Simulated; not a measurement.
**Sr₃SnO: density, localisation and related maps**

```xyz
5
Lattice="5.1737 0.0000 0.0000 0.0000 5.1737 0.0000 0.0000 0.0000 5.1737" Properties=species:S:1:pos:R:3 pbc="T T T"
Sr    0.0000    2.5868    2.5868
Sr    2.5868    0.0000    2.5868
Sr    2.5868    2.5868    0.0000
Sn    0.0000    0.0000    0.0000
O     2.5868    2.5868    2.5868
```

Space group Pm-3m; a structure taken from a database or generated by program, which may or may not match a known phase.

The calculation used DFT r2SCAN, scalar-relativistic, plane waves, PAW.

In a PAW calculation such maps are meaningful between the atoms, not at the nuclei.

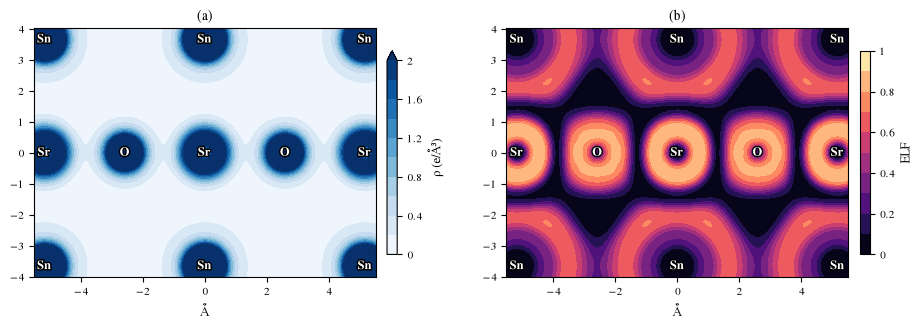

Figure 1. (a) valence electron density; (b) electron localisation function on the (011) plane of the conventional cell.

### What do the fields say about this system?

- The section cuts through Sr, Sn and O sites.
- Sr–O (2.59 Å): the density is about 0.22 e/Å³ at the midpoint; the ELF is about 0.05 at the midpoint: an ionic contact with no shared pair.
- Sr–Sn (3.66 Å): the density is about 0.11 e/Å³ at the midpoint, with its minimum of 0.09 e/Å³ about 1.6 Å from Sr; the ELF peaks at about 0.65 in the valence shell of Sn, 1.6 Å from its nucleus, and drops to about 0.10 between the two atoms.
- Between the atoms the lowest density in this plane is 0.04 e/Å³.
- The features right at Sr lie inside the PAW spheres, where the map follows smoothed inner orbitals and isn't to be read closely.

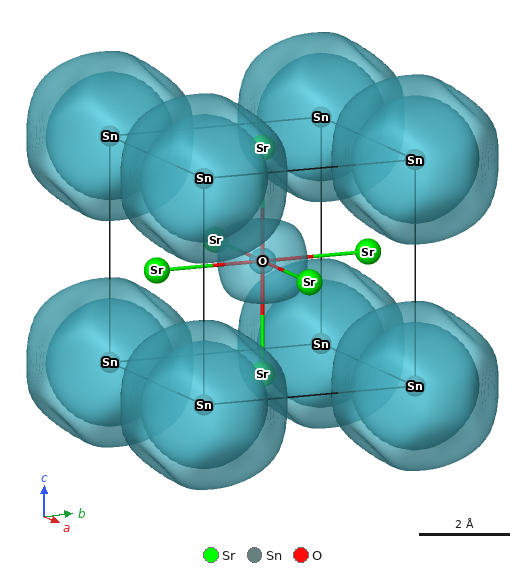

Figure 2. Isosurface of the electron localisation function at 0.6 (cyan), seen slightly off an axis. Core shells and regions of very low density are left out. Sticks mark near contacts.

### What do the ELF domains correspond to?

The surface consists of one region wrapped around O (its valence shell) and one region wrapped around Sn (its valence shell), counted in one cell of 5 atoms. Any copies at cell faces, edges or corners count once.

### What Bader charges does the calculation give?

Electrons move from Sr towards Sn and O. Bader charges: Sr +1.35, Sn −2.49 and O −1.56 e.

Run time: the r2SCAN single point behind this (5 atoms in its input) took 46 s of wall time on one thread of Intel Xeon 6975P-C (Granite Rapids), with a peak memory of 0.8 GiB. Launch command: `dft run input.yaml --threads 1 --pin off --max-ram 2560MiB --backend cpu --events-out ev --progress --plain --runs-dir out`. The host was shared with other jobs. The program was a development build.
